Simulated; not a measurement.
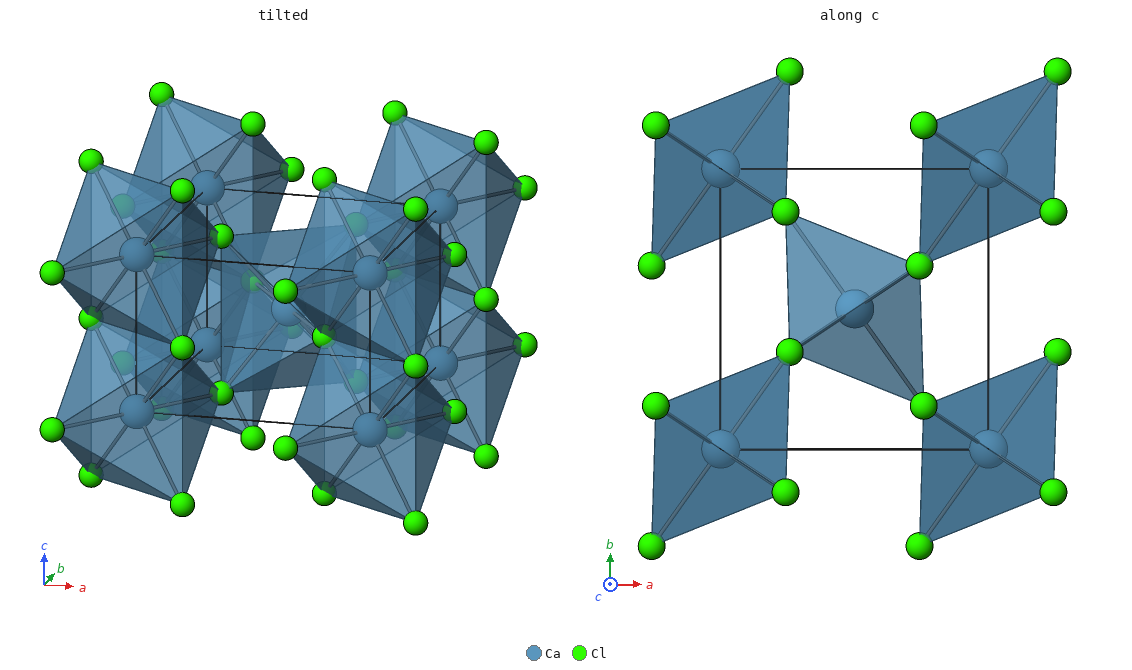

The crystal in a polyhedral representation, seen slightly off an axis and along the c axis. Thin lines show the conventional unit cell, with boundary atoms drawn in all their periodic places. A few atoms beyond the faces are included. Cell: a = 6.02 Å, b = 6.31 Å, c = 4.05 Å, α = 90.00°, β = 90.00°, γ = 90.00°.

The initial geometry was a structure as deposited in the Crystallography Open Database. Earlier steps of the study, as a rule a relaxation of our own, may have changed the cell and positions, so they can lie some per cent off the listed ones. A calculation with the program used it as input.

Q: Give a description of the structure.

A: The stoichiometry is CaCl$_{2}$. The structure has Pnnm (No. 58) symmetry and a primitive orthorhombic lattice. Cell content 2 Ca, 4 Cl; Z = 2. The polyhedra are CaCl6 octahedra; they share corners and edges. About every Ca there are six Cl in a distorted octahedral arrangement at about 2.7 Å. The Cl atoms are each bonded to three Ca at about 2.7 Å. The bonds build a three-dimensional framework.

Results below were computed with DFT LDA, scalar-relativistic, plane waves, PAW; the settings were plane waves up to 420 eV, a 4×4×6 grid in reciprocal space, Gaussian smearing of 0.02 eV, no spin polarisation.

Q: Does it come out as a metal, or with a gap?

A: An insulator at this level, with a gap of 5.18 eV, direct.

Q: How are the electrons shared out in a Bader analysis?

A: Ca +1.51 e; Cl -0.76 e.

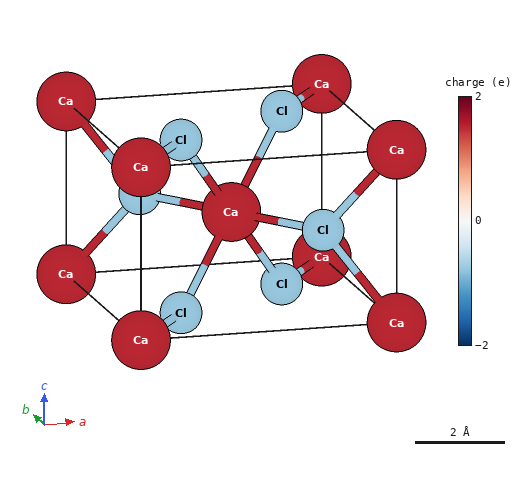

The atoms coloured by those charges. The run's cell of 6 atoms is drawn.

Q: Is this an equilibrium geometry for the method given?

A: Yes. All forces vanish to within 0.01 eV/Å. The pressure is 0.0 GPa, close to zero.

Run time: a run of the LDA single point behind this (6 atoms in its input) took 1.7 min of wall time on one thread of Arm Neoverse V1, with a peak memory of 0.71 GiB. Command: `dft run input.yaml --threads 1 --pin off --max-ram 2560MiB --backend cpu --events-out ev --progress --plain --runs-dir out`. The host was shared with other jobs. The program was a development build.
